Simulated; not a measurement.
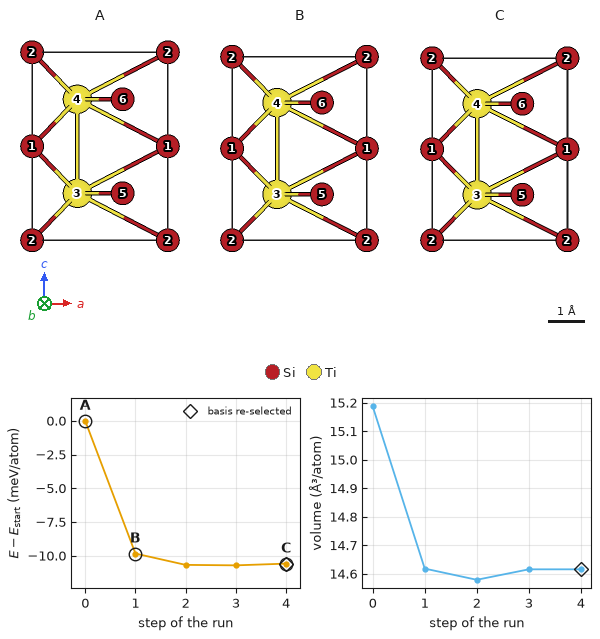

Frames of a relaxation of crystalline TiSi2 (set up in P-6m2), marked on the history of the run. Style: ball-and-stick. Shown: the cell of the calculation, along the b axis.

Case: 4 of 6 Ti sites taken by Si, cell and atoms relaxed.

Theory: DFT r2SCAN, scalar-relativistic, plane waves, PAW. Settings: plane-wave cutoff 500 eV; k-point mesh 12 × 12 × 8; occupations gaussian; smearing width 0.1 eV; no spin polarisation; cell and atoms relaxed; force threshold 0.015 eV/Å; at most 60 steps.

### Describe the path.

The atoms keep their places relative to the cell (all moves are under 0.005 Å). The drawn cell changes as follows: a = b 4.443 → 4.429 Å (−0.3 %), c 5.330 → 5.162 Å (−3.2 %); the volume changes by −3.8 %. Some distances before and after: Ti3–Ti4 2.665 → 2.581 Å, Si1–Ti3 2.891 → 2.864 Å, Ti3–Si5 2.565 → 2.557 Å. The space group stays P-6m2 (No. 187). The energy falls by 10.6 meV per atom in 3 accepted moves (4 points after the start). All forces vanish by symmetry, so only the cell relaxes. Pressure: −3.65 GPa at the start and 0.00 GPa at the end. At 1 point the geometry stayed and the basis and grid were re-selected for the new cell (energy shift of 0.1 meV per atom at most each time). Cost: 6.4 min on 1 thread of Intel(R) Xeon(R) Processor @ 2.50GHz (Skylake/Cascade Lake), with other jobs on the host, peak memory 0.69 GiB. Energy changes below include the shifts from bases selected anew. From step 0 to 1: volume −3.7 %, energy −9.8 meV per atom. From step 1 to 4: energy −0.7 meV per atom.

| step | E − E(0), meV/atom | pressure, GPa | volume, Å³/atom | note |
| --- | --- | --- | --- | --- |
| 0 | 0.00 | -3.65 | 15.187 |  |
| 1 | -9.84 | 0.10 | 14.618 |  |
| 2 | -10.67 | 0.30 | 14.579 |  |
| 3 | -10.71 | 0.01 | 14.616 |  |
| 4 | -10.58 | 0.00 | 14.616 | same geometry, new basis |
